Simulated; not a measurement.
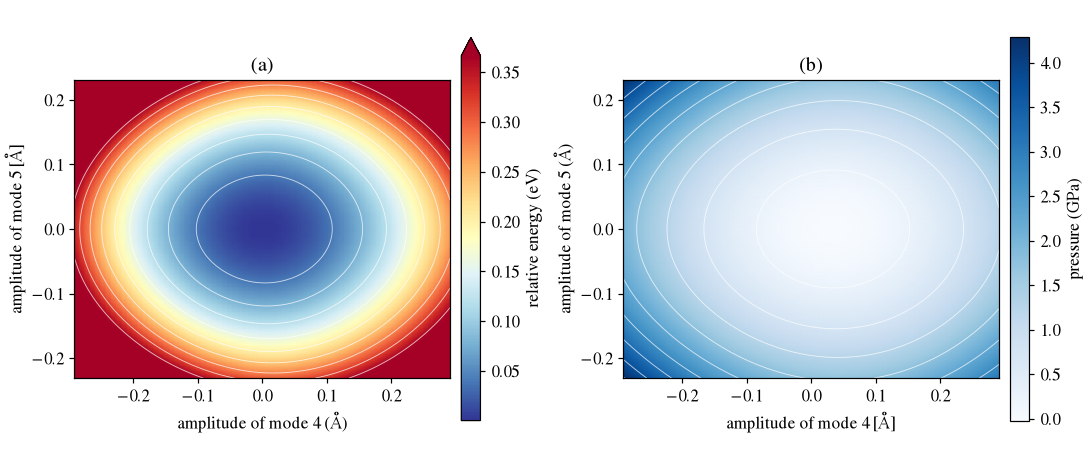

SrAlGeH (P3m1, No. 156; 4 atoms in the cell). The energy is mapped over two normal modes frozen in (zone-centre modes of the 4-atom cell of this scan). The first coordinate is: amplitude of mode 4 (125 cm⁻¹), largest displacement; the second: amplitude of mode 5 (136 cm⁻¹), largest displacement. Nothing is relaxed (the cell and all other modes fixed). Grid: 5 × 5 points; 15 points were computed and 10 follow by symmetry. Points are written as (first, second). All energies are given in eV per cell relative to the lowest grid point. Computed with DFT LDA, scalar-relativistic, plane waves, PAW. Settings: cutoff 520 eV, k-mesh 9×9×8 in the order of the run's cell vectors, gaussian smearing 0.05 eV, no spin polarisation.

Panel (a) is the energy and panel (b) the computed pressure on the same grid.

The picture shows a smooth colour map with a few white contour lines, one colour for all values above the top of the scale. Between grid points the surface is interpolated.

How does the pressure vary over the map, and what is it at the lowest grid point?

It runs from 0.00 GPa at (0.000 Å, 0.000 Å) to 4.28 GPa at (−0.291 Å, −0.231 Å). At the lowest grid point, (0.000 Å, 0.000 Å), it is 0.00 GPa.

Time and hardware: the run behind this (4 atoms in its input) needed 21 min on one thread of Arm Neoverse N1. Launch command: `dft run input.yaml --threads 1 --pin off --max-ram 2048MiB --backend cpu --events-out ev --progress --plain --runs-dir out`. The host was shared, so the time is rough. The program was a development build.
